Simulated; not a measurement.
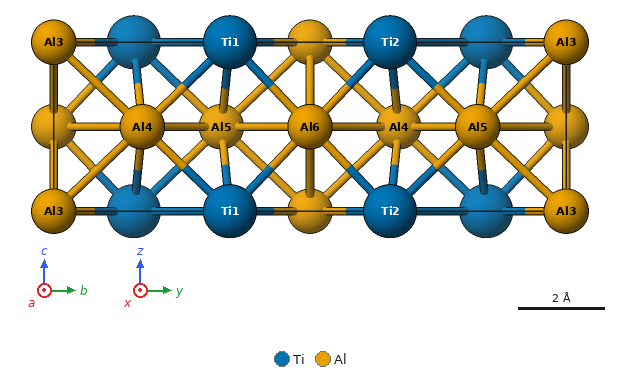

A scan of a crystal of TiAl₂ (Cmmm): the cell is strained in shear in the yz plane, with the atoms kept at their fractional coordinates. x, y and z are the Cartesian axes of the input. The picture shows the reference cell. The picture is a ball-and-stick view of the conventional cell (2 times the calculation's cell), repeated 1 × 1 × 1 with one cell outlined, seen along the a axis. Lengths and directions refer to the drawn axes.

The calculation used an electronic-structure code, DFT PBEsol, scalar-relativistic, plane waves, PAW. Set-up: plane-wave cutoff 420 eV; k-point mesh 14 × 14 × 12; occupations gaussian; smearing width 0.15 eV; no spin polarisation. Energies (free energies at the smearing named) are counted from the relaxed crystal.

The input:
```yaml
crystal:
  lattice:
    - [1.9503339404, -6.0262766716, 0.0]
    - [1.9503339404, 6.0262766716, 0.0]
    - [0.0, 0.0, 3.9724249774]
  atoms:
    - { symbol: Ti, position: [0.6562199824, 0.3437800176, 0.0] }
    - { symbol: Ti, position: [0.3437800176, 0.6562199824, 0.0] }
    - { symbol: Al, position: [0.0, 0.0, 0.0] }
    - { symbol: Al, position: [0.8270962382, 0.1729037618, 0.5] }
    - { symbol: Al, position: [0.1729037618, 0.8270962382, 0.5] }
    - { symbol: Al, position: [0.5, 0.5, 0.5] }
basis:
  ecutwfc: 420
kpoints:
  mp_grid: { grid: [14, 14, 12] }
hamiltonian:
  xc: pbesol
scf:
  occupations: { method: gaussian, width: 0.15 }
output:
  forces: true
  stress: true
  eigenvalues: true
```

Command:
```bash
dft run input.yaml --threads 1 --pin off --max-ram 2560MiB --backend cpu --events-out ev --progress --plain --runs-dir out
```

### Predict the energy profile (the strain: −0.020, −0.010, 0.000, 0.005, 0.015).

| engineering shear strain | ΔE (meV/atom) |
| --- | --- |
| −0.020 | 2.03 |
| −0.010 | 0.51 |
| 0.000 | 0.00 |
| 0.005 | 0.13 |
| 0.015 | 1.14 |

The lowest computed point lies at the strain 0.00 (0.00 meV/atom). The curvature at zero strain, (1/V) d²E/dε², is about 100 GPa; it is C₄₄ with clamped ions. The distortion takes the space group from Cmmm to C2/m. At the strain −0.02 the cell of the drawing goes b 12.053 → 12.053 Å, α 90.0° → 91.1°.

As a plot:

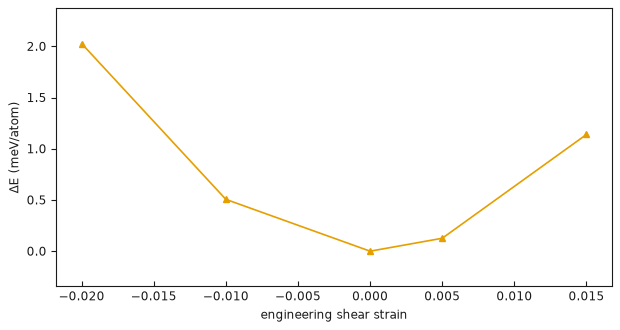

Time and hardware: 4 of the runs behind this (PBEsol single point; inputs of 6 atoms) took 2.2 to 2.3 min of wall time each, on one thread of Intel Xeon at 2.5 GHz (Skylake/Cascade Lake). The hosts were shared, and the program was a development build.
